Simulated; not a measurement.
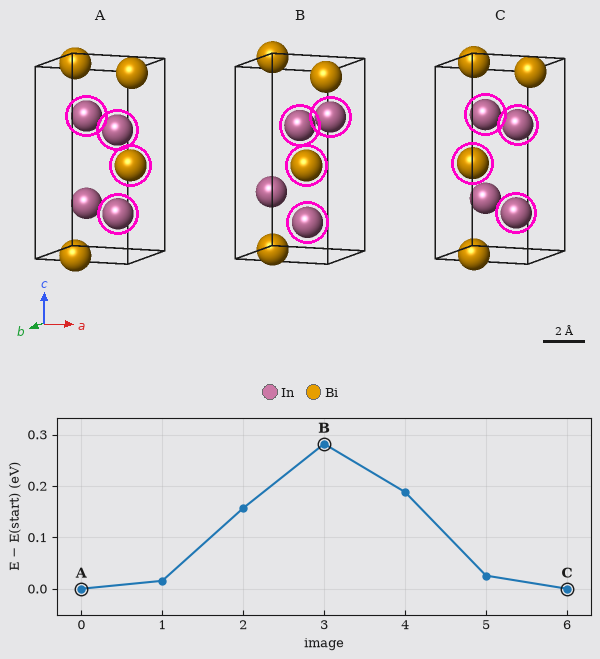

A nudged-elastic-band calculation for a defect cell of composition In$_{4}$Bi$_{3}$ with a Bi vacancy (7 atoms in the cell). Images are numbered from 0 (start) to 6 (end). Frames A to C are images 0, 3, 6. A spheres-only model of the simulation cell (origin moved), seen from a free direction. The atoms that move most are ringed.

Method: DFT, PAW plane waves, PBE. Run with plane-wave cutoff 420 eV; k-point mesh 3 × 3 × 2; Gaussian smearing 0.1 eV; 5 movable images; climbing image; force threshold 0.05 eV/Å; iteration limit 40.

Question: Describe the mechanism and the energy profile.

Answer: The barrier is about 0.282 eV in both directions, with image 3 at the top; the ends have the same energy. A Bi atom travels furthest, 3.25 Å from end to end, roughly along [−1 1 0], on a path that bends up to 0.55 Å away from the straight line. At the highest image its nearest neighbour (In) is 3.09 Å away, against 3.12 Å at the start, and the surrounding atoms stand up to 1.10 Å off the mean of their end positions. The band converged in 18 iterations, with a climbing image at the top.

Limits of the set-up: the k-point mesh is coarse for a cell with partly filled bands; the periodic images lie only 4.9 Å apart, so the values are limited by the cell's size.

The run behind this (7 atoms in its input) took 2.1 min (wall time) on 4 threads of AMD EPYC 9R45 (Zen 5), with a peak memory of 1.4 GiB. Command: `dft run input.yaml --threads 4 --pin off --max-ram 8192MiB --backend cpu --events-out ev --progress --plain --runs-dir out`. The host was shared, so the time is rough. The program was a development build.
